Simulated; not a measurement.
# Phonon calculation of CaF2

System: CaF2 (3 atoms in the cell).
Method: DFT PBEsol, scalar-relativistic, plane waves, PAW, no spin polarisation.

The structure derives from an entry of the Crystallography Open Database. It belongs to a series of runs on one base structure; here: zone-centre phonons at 4 GPa.

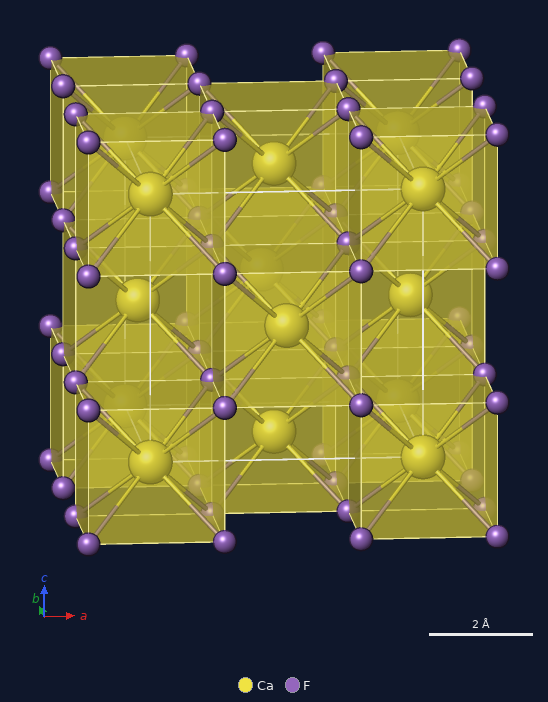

**Figure 1.** The input geometry (polyhedral view of the cell 4 times as large as that of the calculation, set on its symmetry axes, seen at an oblique angle; polyhedra are completed across the faces of the cell).

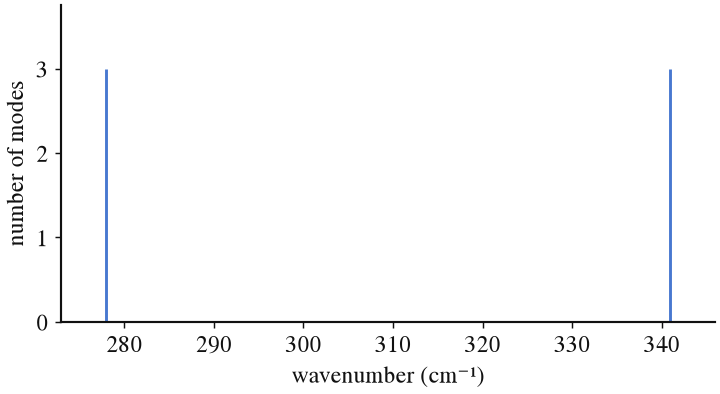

**Figure 2.** Optical phonons at the zone centre (no LO–TO term); neighbouring modes closer than 3 cm⁻¹ are counted in one stick. 6 modes from 278 to 341 cm⁻¹, none imaginary.

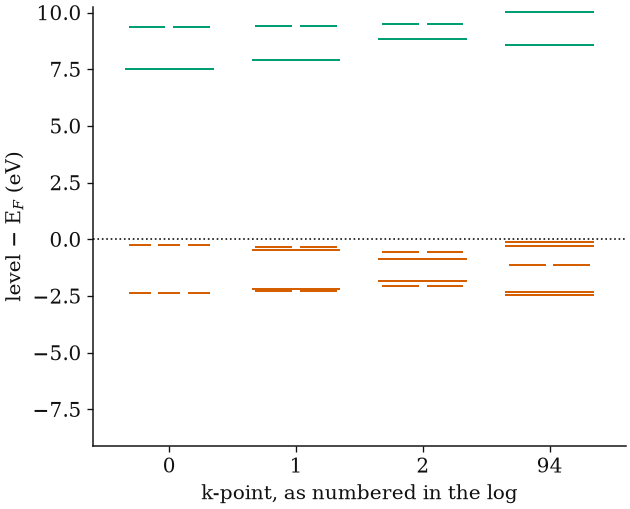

**Figure 3.** Kohn–Sham levels near the Fermi level (dotted) at the few k-points that the log prints; levels within 0.02 eV of each other stand side by side. Among these points the highest filled and lowest empty levels are 7.60 eV apart; the gap on the full mesh, 7.50 eV, has an edge at a point that isn't printed.

The input that produced these results follows, with the program's output.

Input file
```yaml
crystal:
  lattice:
    - [0.0, 2.6726160172, 2.6726160172]
    - [2.6726160172, 0.0, 2.6726160172]
    - [2.6726160172, 2.6726160172, 0.0]
  atoms:
    - { symbol: Ca, position: [0.0, 0.0, 0.0] }
    - { symbol: F, position: [0.25, 0.25, 0.25] }
    - { symbol: F, position: [0.75, 0.75, 0.75] }
basis:
  ecutwfc: 420
kpoints:
  mp_grid: { grid: [8, 8, 8] }
hamiltonian:
  xc: pbesol
scf:
  occupations: { method: fixed }
output:
  eigenvalues: true
phonons:
  method: dfpt
  dielectric: true
  rigid_motions: translations
  eigenvectors: true
```

Command:
```bash
dft run input.yaml --threads 1 --pin off --max-ram 3072MiB --backend cpu --events-out ev --progress --plain --runs-dir out
```

The program's output
```
Engine: dft, aarch64-unknown-linux-gnu
Pseudopotentials: kind: paw
Pseudopotential: Ca, paw, valence charge 10, recommended cutoff 420 eV (normal), Ca.paw
Pseudopotential: F, paw, valence charge 7, recommended cutoff 420 eV (normal), F.paw
Functional definition: PBEsol
  exchange = pbesol_x
  correlation = pbesol_c
Crystal: 3 atoms, lattice volume = 38.180 Å³
Basis set: ecut = 420 eV, 725 PW (Γ), exchange–correlation on 54×54×54 points (8 copies of the dense FFT grid, shifted against one another)
Bands: 16, of which v1, the nominal top of the filled ones, is band 12 counted from 1 (11 counted from 0)
Symmetry: 48 space group operations
k-points: 95 of 512 (irreducible under 4 space group operations, time reversal used)
Non-local potential: Ca, projectors of the file, l = 0: 3, l = 1: 2, l = 2: 2
Non-local potential: F, projectors of the file, l = 0: 2, l = 1: 2, l = 2: 1
PAW form: soft (Blöchl's): semilocal exchange-correlation on the pseudo side does not see the compensation charge
PAW frozen core: Ca, regenerated for the run's functional, and the local potential with it (the file was generated under x = pbe(κ = 0.804, μ = 0.2195149727645171), c = pbe(β = 0.06672455060314922))
PAW frozen core: F, regenerated for the run's functional, and the local potential with it (the file was generated under x = pbe(κ = 0.804, μ = 0.2195149727645171), c = pbe(β = 0.06672455060314922))
PAW one-centre angular grid: Ca, 110 points (default); XC on 64 Gauss nodes
PAW one-centre angular grid: F, 110 points (default); XC on 64 Gauss nodes
Initial density: superposition of atomic densities (neutral atoms: chi_scale 0, normalization atom), corrected by the library's trained network
Initial wavefunctions: pseudopotential atomic-orbital guess
Functional: x = pbesol(κ = 0.804, μ = 0.12345679012345678), c = pbesol(β = 0.046)
SCF iter   1: F=—  HF=-3400.882421 eV  |F-HF|=—  |Δ(HF+E_count)|=         —  Δρ=1.39e-2  dr2=4.57e-2  ethr=1.77e-3  ⟨swp⟩=4.5  Hψ=7756  notcnv=0  defer=103
preconditioner: auto → none  [insulator: Δε(μ)=7.341 eV  Ē_g=18.555 eV  n_scr=14 (ndim 8)  ℏωp=28.2 eV  f_vac=0.104  ε∞_Penn≈3.3]
SCF iter   2: F=—  HF=-3400.869883 eV  |F-HF|=—  |Δ(HF+E_count)|=   1.25e-2  Δρ=5.78e-3  dr2=6.90e-3  ethr=1.90e-4  ⟨swp⟩=2.0  Hψ=3454  notcnv=0  defer=183
SCF iter   3: F=—  HF=-3400.867760 eV  |F-HF|=—  |Δ(HF+E_count)|=   2.12e-3  Δρ=8.27e-4  dr2=1.78e-4  ethr=2.87e-5  ⟨swp⟩=2.0  Hψ=2351  notcnv=0  defer=185
SCF iter   4: F=—  HF=-3400.867792 eV  |F-HF|=—  |Δ(HF+E_count)|=   3.22e-5  Δρ=2.71e-4  dr2=8.07e-6  ethr=7.41e-7  ⟨swp⟩=2.8  Hψ=2797  notcnv=0  defer=185
SCF iter   5: F=—  HF=-3400.867803 eV  |F-HF|=—  |Δ(HF+E_count)|=   1.10e-5  Δρ=4.33e-5  dr2=5.36e-7  ethr=3.36e-8  ⟨swp⟩=2.0  Hψ=2179  notcnv=0  defer=9
SCF iter   6: F=—  HF=-3400.867803 eV  |F-HF|=—  |Δ(HF+E_count)|=   5.18e-7  Δρ=5.31e-6  dr2=6.60e-9  ethr=2.23e-9  ⟨swp⟩=2.0  Hψ=2090  notcnv=0  defer=3
SCF iter   7: F=—  HF=-3400.867803 eV  |F-HF|=—  |Δ(HF+E_count)|=   1.11e-8  Δρ=7.23e-7  dr2=1.35e-10  ethr=2.75e-11  ⟨swp⟩=2.0  Hψ=2565  notcnv=0  defer=3
SCF iter   8: F=-3400.867803 eV  HF=-3400.867803 eV  |F-HF|=4.55e-12  |Δ(HF+E_count)|=  8.64e-12  Δρ=1.29e-7  dr2=4.98e-12  ethr=1.00e-12  ⟨swp⟩=7.1  Hψ=8650  notcnv=0
SCF 1 converged in 8 iterations: F = -3400.867803 eV  dr2 = 4.98e-12
  greatest PAW one-centre occupation: 0.996 electrons in one spin orbital (limit 2), on the Ca atom at site 0 (counted from 0), in its partial waves of l = 0
DFPT response loops at Γ: preconditioner auto → none (the input reference at scf.mixing.eps_inf says where Resta's filter doesn't serve); β = 0.50; Broyden in place of MSR1
SCF converged after 8 iterations
Free energy (F): -3400.867803 eV
Harris-Foulkes:  -3400.867803 eV  (|F-HF|=4.55e-12)
Internal energy: -3400.867803 eV  (E = F + TS)
E sigma→0 (E₀):  -3400.867803 eV
Fermi energy:    3.857396 eV
--- Per-component energies (eV) ---
  E_band       = -171.496421
  E_kinetic    = 694.281104
  E_local      = -1732.428263  (includes V_loc(G=0)·N_el)
  E_nonlocal   = 212.174412
  E_hartree    = 613.717086
  E_xc         = -295.248587
  E_vxc        = -376.045126  (∫ρ·V_xc dr)
  E_paw        = -1224.499112  (= ΣΔE_a)
  E_vpaw       = -196.916739  (= ΣTr[D̂ρ^β])
  E_aug_tail   = 0.004072  (compensation charges beyond the density's cutoff)
  E_ewald      = -1669.072194
  E_core_change = 0.203680  (= ΣΔE_core)
  E_smearing   = -0.000000  (= −TS)
  E_closure    = 0.000000  (closes the sum)
  Σ components = -3400.867803   (vs F -3400.867803, Δ=0.00e0)
--- Band table (eV; the first three rows and the last of 95) ---
  k-point 0: bands = ["-31.6545", "-16.1215", "-15.2324", "-12.6799", "-12.6799", "-12.6799", "1.5047", "1.5047", "1.5047", "3.5902", "3.5902", "3.5902", "11.3541", "13.2273", "13.2273", "15.6049"]
  k-point 1: bands = ["-31.6472", "-16.1696", "-15.2801", "-12.6884", "-12.6884", "-12.6015", "1.5843", "1.5843", "1.6556", "3.3911", "3.5104", "3.5104", "11.7698", "13.2683", "13.2683", "15.4360"]
  k-point 2: bands = ["-31.6297", "-16.2525", "-15.4328", "-12.7088", "-12.7088", "-12.4019", "1.7908", "1.7908", "2.0132", "2.9760", "3.3111", "3.3111", "12.6884", "13.3637", "13.3637", "15.1666"]
  k-point 94: bands = ["-31.5882", "-16.1213", "-16.1213", "-12.8276", "-12.2924", "-12.2924", "1.3954", "1.5474", "2.7343", "2.7343", "3.5425", "3.7563", "12.4106", "13.9015", "14.1558", "14.1558"]
--- Phonons (Γ-DFPT): 2 representative perturbations + reference, on 95 of 512 k-points (Σ response iterations 8) ---
  k mesh reduced under 4 symmetry operations, with k and −k counted as one. Each operation leaves every solved perturbation unchanged. A smaller set is not considered because the run solves the response to a homogeneous field
  ASR residual: 7.740e-5 → 0.000e0 eV/Å²; symmetrization residual: 7.562e-7 eV/Å²
  ASR residual per site (eV/Å²): 5.89e-6 7.74e-5 7.74e-5
  Γ frequencies (cm⁻¹): 0.00 0.00 0.00 277.95 277.95 277.95 340.90 340.90 340.90
  ε∞ (high-frequency dielectric tensor):
        2.352913    -0.000000     0.000000
        0.000000     2.352913     0.000000
        0.000000     0.000000     2.352913
  ε⁰ (static dielectric tensor: ions relaxed, cell fixed):
        7.216398    -0.000000    -0.000000
       -0.000000     7.216398     0.000000
       -0.000000     0.000000     7.216398
  ε⁰ − ε∞ (ionic part):
        4.863486    -0.000000    -0.000000
       -0.000000     4.863486     0.000000
       -0.000000     0.000000     4.863486
  softest optical mode at Γ: 277.95 cm⁻¹; the repairs (sum rule, projections) moved no ω² at Γ by more than (1.10 cm⁻¹)²
  Born effective charges Z* (e; rows j = field, columns β = displacement):
    site 0:
         2.38464    0.00000    0.00000
         0.00000    2.38464    0.00000
         0.00000   -0.00000    2.38464
    site 1:
        -1.19232    0.00000   -0.00000
        -0.00000   -1.19232   -0.00000
         0.00000    0.00000   -1.19232
    site 2:
        -1.19232   -0.00000    0.00000
        -0.00000   -1.19232   -0.00000
         0.00000    0.00000   -1.19232
  Z* charge neutrality: 1.433e-5 e pre-enforcement
  k-mesh period / interband length: 30.2 Å / 0.86 Å = 35.14 at k = (0.0000, 0.0000, 0.0000), direct gap 7.764 eV — 14 or more, which is no proof of convergence
  optical modes at Γ without the LO–TO term, one row a degenerate level:
      ω (cm⁻¹)  modes    IR ((D/Å)²/amu)
        277.95      3            20.1783
        340.90      3             0.0000
  optical modes at Γ + LO–TO along q̂ = [1.0000, 0.0000, 0.0000]:
      ω (cm⁻¹)  modes    IR ((D/Å)²/amu)
        277.95      2            13.4522
        340.90      3             0.0000
        486.77      1             6.7261
  optical modes at Γ + LO–TO along q̂ = [0.0000, 1.0000, 0.0000]:
      ω (cm⁻¹)  modes    IR ((D/Å)²/amu)
        277.95      2            13.4522
        340.90      3             0.0000
        486.77      1             6.7261
  optical modes at Γ + LO–TO along q̂ = [0.0000, 0.0000, 1.0000]:
      ω (cm⁻¹)  modes    IR ((D/Å)²/amu)
        277.95      2            13.4522
        340.90      3             0.0000
        486.77      1             6.7261
```

Summary

| quantity | value |
| --- | --- |
| outcome | converged |
| space group (tolerance 0.01 Å) | Fm-3m (225) |
| electrons treated | 24 |
| free energy | −3400.8678 eV |
| Fermi energy | 3.857 eV |
| gap on the k-point mesh | 7.50 eV |
| ε∞ (xx, yy, zz) | 2.35, 2.35, 2.35 |
| Born charges (mean of the diagonal) | Ca1 (2.38 e); F2, F3 (−1.19 e) |
| hardware | 1 thread of Arm Neoverse V1, 112 GiB of memory available, shared host |
| wall time | 34 s |
| peak memory | 0.5 GiB |
